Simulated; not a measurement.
**Al16AgN16 (cell charge +1, with a compensating background) (cell with a defect): density, localisation and related maps**

```cif
data_structure
_symmetry_space_group_name_H-M 'P 1'
_symmetry_Int_Tables_number 1
_cell_length_a 7.6265
_cell_length_b 7.6265
_cell_length_c 7.6265
_cell_angle_alpha 109.471
_cell_angle_beta 109.471
_cell_angle_gamma 109.471
_cell_volume 341.47
loop_
_atom_site_label
_atom_site_type_symbol
_atom_site_fract_x
_atom_site_fract_y
_atom_site_fract_z
_atom_site_occupancy
Al1 Al 0.25557 0.00087 0.75180 1
Al2 Al 0.00021 0.00085 0.96326 1
Al3 Al 0.49903 0.75504 0.74944 1
Al4 Al 0.24602 0.74550 0.99525 1
Al5 Al 0.00021 0.71355 0.25062 1
Al6 Al 0.71285 0.00084 0.25062 1
Al7 Al 0.50139 0.00087 0.50598 1
Al8 Al 0.00021 0.25623 0.75180 1
Al9 Al 0.75439 0.49969 0.74944 1
Al10 Al 0.49903 0.49969 0.00480 1
Al11 Al 0.25557 0.50204 0.25062 1
Al12 Al 0.00021 0.50204 0.50598 1
Al13 Al 0.74484 0.74550 0.49643 1
Al14 Al 0.74485 0.24669 0.99526 1
Al15 Al 0.50139 0.25623 0.25062 1
Al16 Al 0.28756 0.28820 0.53797 1
N1 N 0.25021 0.75087 0.75062 1
N2 N 0.00021 0.74138 0.99113 1
N3 N 0.52087 0.52152 0.77128 1
N4 N 0.25021 0.50087 0.00062 1
N5 N 0.00021 0.48023 0.25062 1
N6 N 0.74072 0.74139 0.25062 1
N7 N 0.50021 0.75087 0.50062 1
N8 N 0.00021 0.00086 0.72996 1
N9 N 0.75021 0.25087 0.75062 1
N10 N 0.50021 0.25087 0.00062 1
N11 N 0.25971 0.26036 0.25063 1
N12 N 0.00021 0.26036 0.51011 1
N13 N 0.75021 0.50087 0.50062 1
N14 N 0.74071 0.00086 0.99113 1
N15 N 0.47955 0.00086 0.25062 1
N16 N 0.25970 0.00088 0.51011 1
Ag1 Ag 0.00020 0.00090 0.25061 1
```

Method: DFT PBE, scalar-relativistic, plane waves, PAW.

In a PAW calculation such maps are meaningful between the atoms, not at the nuclei.

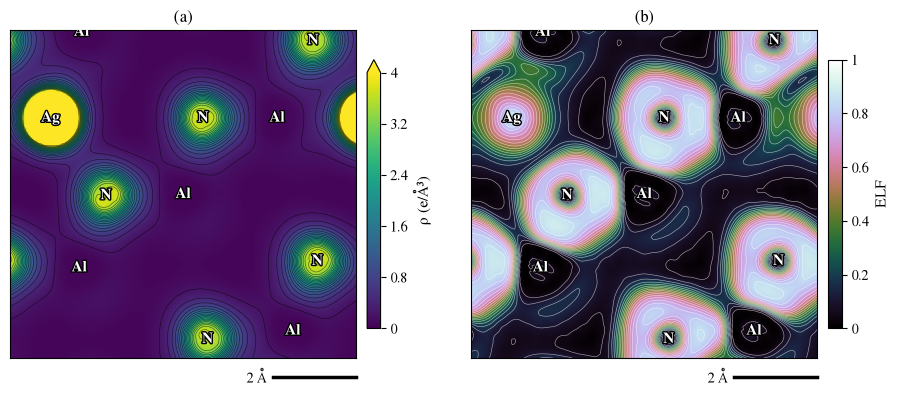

Figure 1. (a) valence electron density; (b) electron localisation function on the (011̄) plane of the calculation cell.

### Interpret the plot.

The section cuts through Al, N and Ag sites. Al–N (1.78 Å): ρ is about 0.83 e/Å³ halfway; the ELF peaks at about 0.85 in the valence shell of N, 0.9 Å from its nucleus, and is about 0.85 at the midpoint. Al–Ag (2.19 Å): ρ at the midpoint is about 0.6 e/Å³; the ELF is about 0.35 at the midpoint. Ag–N (2.29 Å): ρ at the midpoint is about 0.5 e/Å³; the ELF peaks at about 0.75 in the valence shell of N, 0.6 Å from its nucleus, and drops to about 0.15 between the two atoms. Al–N (1.85 Å): ρ is about 0.73 e/Å³ halfway; the ELF peaks at about 0.90 between the atoms. Al–N (1.90 Å): ρ is about 0.66 e/Å³ halfway; the ELF peaks at about 0.90 in the valence shell of N, 0.8 Å from its nucleus, and is about 0.85 at the midpoint. Between the atoms the lowest density in this plane is 0.05 e/Å³. The features right at Ag lie inside the PAW spheres, where the map follows smoothed inner orbitals and isn't to be read closely.

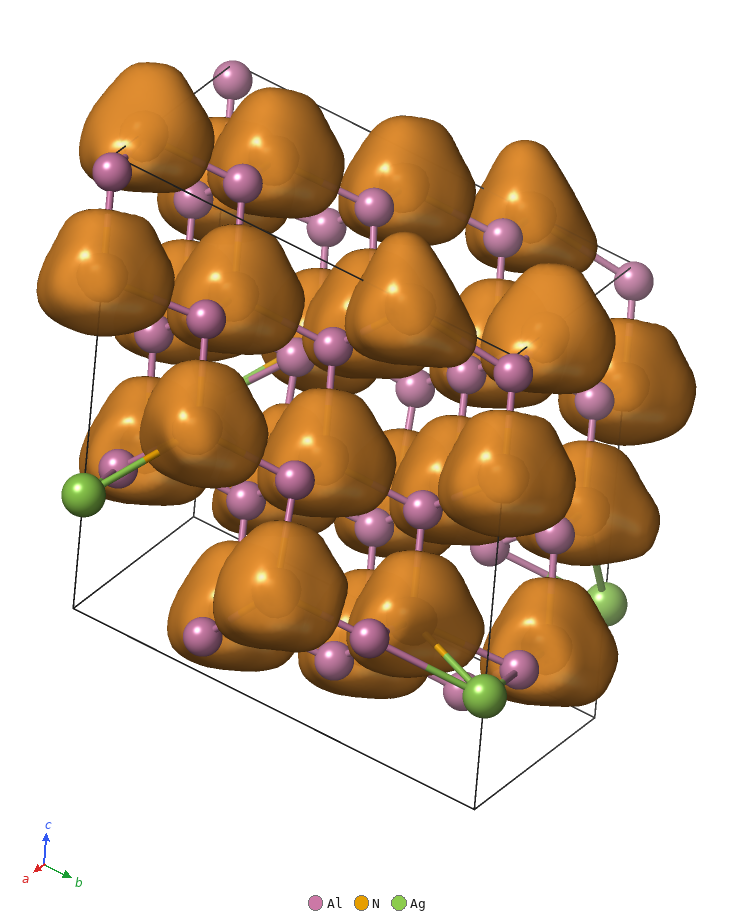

Figure 2. Isosurface of the electron localisation function at 0.65 (orange), seen slightly off an axis. Only the valence region is drawn (cores and ρ < 0.01 e/Å³ removed). Sticks mark near contacts.

### Describe the localisation domains.

The ELF exceeds this value in 16 regions on N in which the atom's valence shell and bonds are merged, counted in one cell of 33 atoms. Regions shared between cells count once.

### Metal or insulator at this level of theory?

It is gapped, with a Kohn–Sham gap of 3.0 eV at the computed k-points, an upper bound to the gap of this method.

Time and hardware: a run of the PBE relaxation behind this (33 atoms in its input) needed 23 s of wall time on 4 threads of Intel Xeon Platinum 8488C (Sapphire Rapids), with a peak memory of 1 GiB. Launch command: `dft run input.yaml --threads 4 --pin off --max-ram 8192MiB --backend cpu --events-out ev --progress --plain --runs-dir out`. The host was shared, and the program was a development build.
